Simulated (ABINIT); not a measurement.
# TaRu (Pm-3m) in ABINIT: convergence with cutoff

Aim: find how far cutoff must go before the results for TaRu settle, at LDA. This setting moves, with any that are tied to it; all else stays.

Program: ABINIT 10.8.3 (patched build). These are calculated values, not measurements. Logs are shortened: lines on timing, memory, paths and dates and some standing lists are left out, and cuts for length are marked. The log counts tension as positive stress, the text compression.

### 1 Starting point

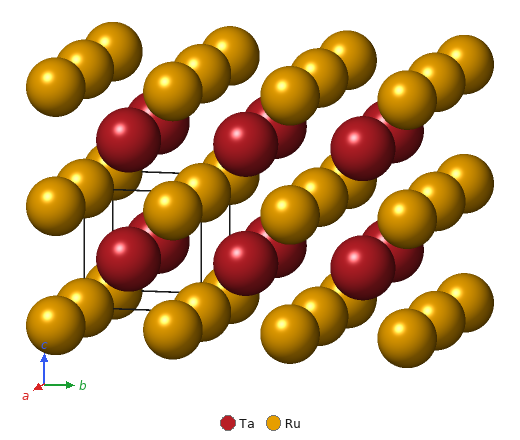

The structure, seen slightly off an axis (tantalum red, ruthenium amber).

### 2 With cutoff 7.5 Ha

Contents of run.abi:

```
# Pseudopotentials
pp_dirpath "./"
pseudos "Ta.LDA_PW-JTH.xml, Ru.LDA_PW-JTH.xml"

# Structure
acell 6.0225571592 6.0225571592 6.0225571592
rprim
     1.0000000000     0.0000000000     0.0000000000
     0.0000000000     1.0000000000     0.0000000000
     0.0000000000     0.0000000000     1.0000000000
ntypat 2
znucl 73 44
natom 2
typat 1 2
xred
     0.5000000000     0.5000000000     0.5000000000
     0.0000000000     0.0000000000     0.0000000000

# Plane-wave basis
ecut 7.5
pawecutdg 52.4

# k points
kptopt 1
ngkpt 8 8 8
nshiftk 1
shiftk 0.0 0.0 0.0

# Exchange and correlation
ixc 7

# Bands and occupations
nband 19
occopt 7
tsmear 0.1 eV

# SCF cycle
nstep 100
tolvrs 1.0e-9

# Output
iomode 3
prtwf 0
prtden 0
prteig 0
prtebands 0
enunit 1
```

Potentials or basis: JTH PAW LDA v2.0.

On the command line:

```console
> abinit run.abi > log 2>&1
```

run.abo:

```text
.Version 10.8.3 of ABINIT
 Symmetries : space group Pm -3 m (#221); Bravais cP (primitive cubic)
================================================================================
 Values of the parameters that define the memory need of the present run
     intxc =       0    ionmov =       0      iscf =      17    lmnmax =      18
     lnmax =       6     mgfft =      16  mpssoang =       3    mqgrid =    3001
     natom =       2  nloc_mem =       2    nspden =       1   nspinor =       1
    nsppol =       1      nsym =      48    n1xccc =       1    ntypat =       2
    occopt =       7   xclevel =       1
       mpw =         227          nfft =        4096          nkpt =          35
 PAW method is used; the additional fine FFT grid is defined by:
   mgfftf=        40    nfftf =     64000
================================================================================
================================================================================

--------------------------------------------------------------------------------
------------- Echo of variables that govern the present computation ------------
--------------------------------------------------------------------------------
 -outvars: echo values of preprocessed input variables --------
            acell      6.0225571592E+00  6.0225571592E+00  6.0225571592E+00 Bohr
              amu      1.80947900E+02  1.01070000E+02
             ecut      7.50000000E+00 Hartree
           enunit           1
              ixc           7
         kptrlatt        8    0    0      0    8    0      0    0    8
          kptrlen      4.81804573E+01
            natom           2
            nband          19
            ngfft          16      16      16
          ngfftdg          40      40      40
             nkpt          35
            nstep         100
             nsym          48
           ntypat           2
           occopt           7
        pawecutdg      5.24000000E+01 Hartree
           prtden           0
        prtebands           0
           prteig           0
            prtwf           0
          spgroup         221
           tolvrs      1.00000000E-09
           tsmear      3.67493222E-03 Hartree
            typat      1  2
           useylm           1
           xangst      1.5934999989E+00  1.5934999989E+00  1.5934999989E+00
                       0.0000000000E+00  0.0000000000E+00  0.0000000000E+00
            xcart      3.0112785796E+00  3.0112785796E+00  3.0112785796E+00
                       0.0000000000E+00  0.0000000000E+00  0.0000000000E+00
             xred      5.0000000000E-01  5.0000000000E-01  5.0000000000E-01
                       0.0000000000E+00  0.0000000000E+00  0.0000000000E+00
            znucl       73.00000   44.00000

================================================================================

 chkinp: Checking input parameters for consistency.

================================================================================
== DATASET  1 ==================================================================

--- !DatasetInfo
iteration_state: {dtset: 1, }
dimensions: {natom: 2, nkpt: 35, mband: 19, nsppol: 1, nspinor: 1, nspden: 1, mpw: 227, }
cutoff_energies: {ecut:   7.5, pawecutdg:  52.4, }
electrons: {nelect:   2.90000000E+01, charge:   0.00000000E+00, occopt:   7.00000000E+00, tsmear:   3.67493222E-03, }
meta: {optdriver: 0, ionmov: 0, optcell: 0, iscf: 17, paral_kgb: 0, }
...

 Exchange-correlation functional for the present dataset will be:
  LDA: Perdew-Wang 92 LSD fit to Ceperley-Alder data - ixc=7
  J.P.Perdew and Y.Wang, PRB 45, 13244 (1992)

 Real(R)+Recip(G) space primitive vectors, cartesian coordinates (Bohr,Bohr^-1):
 R(1)=  6.0225572  0.0000000  0.0000000  G(1)=  0.1660424  0.0000000  0.0000000
 R(2)=  0.0000000  6.0225572  0.0000000  G(2)=  0.0000000  0.1660424  0.0000000
 R(3)=  0.0000000  0.0000000  6.0225572  G(3)=  0.0000000  0.0000000  0.1660424
 Unit cell volume ucvol=  2.1844534E+02 bohr^3
 Angles (23,13,12)=  9.00000000E+01  9.00000000E+01  9.00000000E+01 degrees
[... 73 lines left out ...]
lattice_volume:   2.1844534E+02
convergence: {deltae: -7.958E-12, res2:  5.606E-10, residm:  2.356E-05, diffor: null, }
etotal    :  -1.55016934E+02
entropy   :   0.00000000E+00
fermie    :   2.76329198E-01
cartesian_stress_tensor: # hartree/bohr^3
- [  4.67526343E-03,   0.00000000E+00,   0.00000000E+00, ]
- [  0.00000000E+00,   4.67526343E-03,   0.00000000E+00, ]
- [  0.00000000E+00,   0.00000000E+00,   4.67526343E-03, ]
pressure_GPa:  -1.3755E+02
xred      :
- [  5.0000E-01,   5.0000E-01,   5.0000E-01, Ta]
- [  0.0000E+00,   0.0000E+00,   0.0000E+00, Ru]
cartesian_forces: # hartree/bohr
- [ -0.00000000E+00,  -0.00000000E+00,  -0.00000000E+00, ]
- [ -0.00000000E+00,  -0.00000000E+00,  -0.00000000E+00, ]
force_length_stats: {min:   0.00000000E+00, max:   0.00000000E+00, mean:   0.00000000E+00, }
...

 Integrated electronic density in atomic spheres:
 ------------------------------------------------
 Atom  Sphere_radius  Integrated_density
    1        2.41973         10.54410089
    2        2.21047         13.73646388

================================================================================

 ----iterations are completed or convergence reached----

 Mean square residual over all n,k,spin=   91.157E-09; max=  23.564E-06
 reduced coordinates (array xred) for    2 atoms
       0.500000000000      0.500000000000      0.500000000000
       0.000000000000      0.000000000000      0.000000000000
 rms dE/dt=  0.0000E+00; max dE/dt=  0.0000E+00; dE/dt below (all hartree)
    1       0.000000000000      0.000000000000      0.000000000000
    2       0.000000000000      0.000000000000      0.000000000000

 cartesian coordinates (angstrom) at end:
    1      1.59349999892363     1.59349999892363     1.59349999892363
    2      0.00000000000000     0.00000000000000     0.00000000000000

 cartesian forces (hartree/bohr) at end:
    1     -0.00000000000000    -0.00000000000000    -0.00000000000000
    2     -0.00000000000000    -0.00000000000000    -0.00000000000000
 frms,max,avg= 0.0000000E+00 0.0000000E+00   0.000E+00  0.000E+00  0.000E+00 h/b

 cartesian forces (eV/Angstrom) at end:
    1     -0.00000000000000    -0.00000000000000    -0.00000000000000
    2     -0.00000000000000    -0.00000000000000    -0.00000000000000
 frms,max,avg= 0.0000000E+00 0.0000000E+00   0.000E+00  0.000E+00  0.000E+00 e/A
 length scales=  6.022557159200  6.022557159200  6.022557159200 bohr
              =  3.186999997847  3.186999997847  3.186999997847 angstroms
 Fermi (or HOMO) energy (eV) =   7.51930   Average Vxc (eV)= -12.92786
 Eigenvalues (   eV  ) for nkpt=  35  k points:
 kpt#   1, nband= 19, wtk=  0.00195, kpt=  0.0000  0.0000  0.0000 (reduced coord)
 -66.58469  -61.14507  -36.48164  -36.48164  -36.48164  -27.41035  -27.41035  -27.41035
  -1.36106    1.74986    1.74986    5.56931    5.56931    5.56931    8.58098    8.58098
  11.64924   11.64924   11.64924
 prteigrs : prtvol=0 or 1, do not print more k-points.

--- !EnergyTerms
iteration_state     : {dtset: 1, }
comment             : Components of total free energy in Hartree
kinetic             :  1.79357806314131E+01
hartree             :  2.33957342869818E+01
xc                  : -1.20676179801097E+01
Ewald energy        : -1.27807570075052E+02
psp_core            :  1.42232794444024E+01
local_psp           : -6.03944594520066E+01
PAW spherical_terms : -1.03014239406177E+01
internal            : -1.55016277084989E+02
'-kT*entropy'       : -6.63083853115616E-04
total_energy        : -1.55016940168842E+02
total_energy_eV     : -4.21822583360448E+03
...

--- !EnergyTermsDC
iteration_state     : {dtset: 1, }
comment             : '"Double-counting" decomposition of free energy'
band_energy         : -2.15948367393469E+01
Ewald energy        : -1.27807570075052E+02
psp_core            :  1.42232794444024E+01
xc_dc               : -2.62097727343127E+01
PAW spherical_terms :  6.37262936660056E+00
internal            : -1.55016270737709E+02
'-kT*entropy'       : -6.63083853115616E-04
total_energy_dc     : -1.55016933821562E+02
total_energy_dc_eV  : -4.21822566088620E+03
...

--- !EnergyTermsWithPAWCore
iteration_state     : {dtset: 1, }
comment             : 'Components of total free energy, including PAW core contributions'
Total energy        : -2.01222447808800E+04
Total energy DC     : -2.01222447745327E+04
Total energy (eV)   : -5.47554174868700E+05
Total energy DC (eV): -5.47554174695981E+05
...

 Cartesian components of stress tensor (hartree/bohr^3)
  sigma(1 1)=  4.67526343E-03  sigma(3 2)=  0.00000000E+00
  sigma(2 2)=  4.67526343E-03  sigma(3 1)=  0.00000000E+00
  sigma(3 3)=  4.67526343E-03  sigma(2 1)=  0.00000000E+00

-Cartesian components of stress tensor (GPa)         [Pressure= -1.3755E+02 GPa]
- sigma(1 1)=  1.37550999E+02  sigma(3 2)=  0.00000000E+00
- sigma(2 2)=  1.37550999E+02  sigma(3 1)=  0.00000000E+00
- sigma(3 3)=  1.37550999E+02  sigma(2 1)=  0.00000000E+00

== END DATASET(S) ==============================================================
================================================================================

 -outvars: echo values of variables after computation  --------
            acell      6.0225571592E+00  6.0225571592E+00  6.0225571592E+00 Bohr
           etotal     -1.5501693382E+02
            fcart     -0.0000000000E+00 -0.0000000000E+00 -0.0000000000E+00
                      -0.0000000000E+00 -0.0000000000E+00 -0.0000000000E+00
           strten      4.6752634301E-03  4.6752634301E-03  4.6752634301E-03
                       0.0000000000E+00  0.0000000000E+00  0.0000000000E+00
           xangst      1.5934999989E+00  1.5934999989E+00  1.5934999989E+00
                       0.0000000000E+00  0.0000000000E+00  0.0000000000E+00
             xred      5.0000000000E-01  5.0000000000E-01  5.0000000000E-01
                       0.0000000000E+00  0.0000000000E+00  0.0000000000E+00
 Calculation completed.
```

Wall time 5.5 s (1 thread of Arm Neoverse V2, shared host); peak memory 0.09 GiB.

Results:

| Property | Result |
| --- | --- |
| Free energy | -4218.2257 eV |
| Band gap on the k mesh | none (metal or under the smearing width) |
| Valence electrons inside the program's atomic spheres | Ta 10.54; Ru 13.74 |

### 3 With cutoff 9.5 Ha

Edit run.abi of step 2 so:

```diff
@@ -19,3 +19,3 @@
 # Plane-wave basis
-ecut 7.5
+ecut 9.5
 pawecutdg 52.4
```

Potentials or basis: JTH PAW LDA v2.0.

On the command line:

```console
> abinit run.abi > log 2>&1
```

Run time: 7.3 s. Hardware: 1 thread of Arm Neoverse V2, shared host; peak memory 0.09 GiB.

It converged, with:

```yaml
Free_energy: -4222.4413 eV
Band_gap_on_the_k_mesh: none (metal or under the smearing width)
Valence_electrons_inside_the_program's_atomic_spheres: Ta 10.53; Ru 13.73
```

### 4 With cutoff 11.5 Ha

Edit run.abi of step 3 so:

```diff
@@ -19,3 +19,3 @@
 # Plane-wave basis
-ecut 9.5
+ecut 11.5
 pawecutdg 52.4
```

On the command line:

```console
> abinit run.abi > log 2>&1
```

Wall time 8.7 s (1 thread of Arm Neoverse V2, shared host); peak memory 0.09 GiB.

Results (log left out):

- Free energy: -4222.9716 eV
- Band gap on the k mesh: none (metal or under the smearing width)
- Valence electrons inside the program's atomic spheres: Ta 10.53; Ru 13.72

### 5 With cutoff 13.5 Ha

Edit run.abi of step 4 so:

```diff
@@ -19,3 +19,3 @@
 # Plane-wave basis
-ecut 11.5
+ecut 13.5
 pawecutdg 52.4
```

On the command line:

```console
> abinit run.abi > log 2>&1
```

It took 12 s on 1 thread of Arm Neoverse V2, shared host; peak memory 0.09 GiB.

Results (log left out):

```yaml
Free_energy: -4223.0713 eV
Band_gap_on_the_k_mesh: none (metal or under the smearing width)
Valence_electrons_inside_the_program's_atomic_spheres: Ta 10.53; Ru 13.72
```

### 6 With cutoff 16 Ha

Edit run.abi of step 5 so:

```diff
@@ -19,3 +19,3 @@
 # Plane-wave basis
-ecut 13.5
+ecut 16.0
 pawecutdg 52.4
```

Potentials or basis: JTH PAW LDA v2.0.

On the command line:

```console
> abinit run.abi > log 2>&1
```

Run time: 16 s. Hardware: 1 thread of Arm Neoverse V2, shared host; peak memory 0.09 GiB.

The run converged. Its results:

```
Free energy                                           : -4223.1298 eV
Band gap on the k mesh                                : none (metal or under the smearing width)
Valence electrons inside the program's atomic spheres : Ta 10.53; Ru 13.72
```

### 7 With cutoff 19 Ha

Edit run.abi of step 6 so:

```diff
@@ -19,3 +19,3 @@
 # Plane-wave basis
-ecut 16.0
+ecut 19.0
 pawecutdg 52.4
```

On the command line:

```console
> abinit run.abi > log 2>&1
```

Run time: 18 s. Hardware: 1 thread of Arm Neoverse V2, shared host; peak memory 0.1 GiB.

It converged, with:

| Property | Result |
| --- | --- |
| Free energy | -4223.1436 eV |
| Pressure | -16.0 GPa |
| Band gap on the k mesh | none (metal or under the smearing width) |
| Valence electrons inside the program's atomic spheres | Ta 10.53; Ru 13.72 |

### 8 With cutoff 22 Ha

Edit run.abi of step 7 so:

```diff
@@ -19,3 +19,3 @@
 # Plane-wave basis
-ecut 19.0
+ecut 22.0
 pawecutdg 52.4
```

On the command line:

```console
> abinit run.abi > log 2>&1
```

Run time: 24 s. Hardware: 1 thread of Arm Neoverse V2, shared host; peak memory 0.1 GiB.

The run converged. Its results:

```yaml
Free_energy: -4223.1550 eV
Pressure: -16.2 GPa
Band_gap_on_the_k_mesh: none (metal or under the smearing width)
Valence_electrons_inside_the_program's_atomic_spheres: Ta 10.53; Ru 13.72
```

### 9 With cutoff 25.5 Ha

Edit run.abi of step 8 so:

```diff
@@ -19,3 +19,3 @@
 # Plane-wave basis
-ecut 22.0
+ecut 25.5
 pawecutdg 52.4
```

Potentials or basis: JTH PAW LDA v2.0.

On the command line:

```console
> abinit run.abi > log 2>&1
```

Run time: 30 s. Hardware: 1 thread of Arm Neoverse V2, shared host; peak memory 0.11 GiB.

Results (log left out):

* Free energy: -4223.1664 eV
* Pressure: -16.0 GPa
* Band gap on the k mesh: none (metal or under the smearing width)
* Valence electrons inside the program's atomic spheres: Ta 10.53; Ru 13.72

### 10 With cutoff 30.5 Ha

Edit run.abi of step 9 so:

```diff
@@ -19,3 +19,3 @@
 # Plane-wave basis
-ecut 25.5
+ecut 30.5
 pawecutdg 52.4
```

On the command line:

```console
> abinit run.abi > log 2>&1
```

Run time: 32 s. Hardware: 1 thread of Arm Neoverse V2, shared host; peak memory 0.12 GiB.

It converged, with:

| Quantity | Value |
| --- | --- |
| Free energy | -4223.1708 eV |
| Pressure | -16.0 GPa |
| Band gap on the k mesh | none (metal or under the smearing width) |
| Valence electrons inside the program's atomic spheres | Ta 10.53; Ru 13.72 |

### 11 Summary

```
 cutoff  energy less the tightest run, at zero smearing (meV/atom)  SCF cycles  CPU time (s)  peak memory (GiB)
 7.5 Ha                                                    2472.56          16           5.5               0.09
 9.5 Ha                                                     364.67          16           7.3               0.09
11.5 Ha                                                      99.59          15           8.7               0.09
13.5 Ha                                                      49.77          19            12               0.09
  16 Ha                                                      20.50          17            16               0.09
  19 Ha                                                      13.61          17            18                0.1
  22 Ha                                                       7.92          17            24                0.1
25.5 Ha                                                       2.18          16            30               0.11
30.5 Ha                                                       0.00          15            32               0.12
```

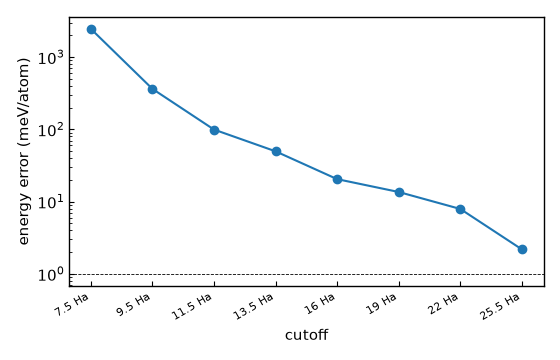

Size of the energy error against the tightest run, which is left out; errors under 0.01 meV/atom are drawn at 0.01, and the dashed line marks 1 meV/atom.

Not settled before the last step: the energy (to 1 meV/atom). The tightest run that finished is the yardstick and may itself not be fully converged.

Caveats: so large a pressure means that the cell lies far from this level's equilibrium, or that cutoff or potentials fall short.
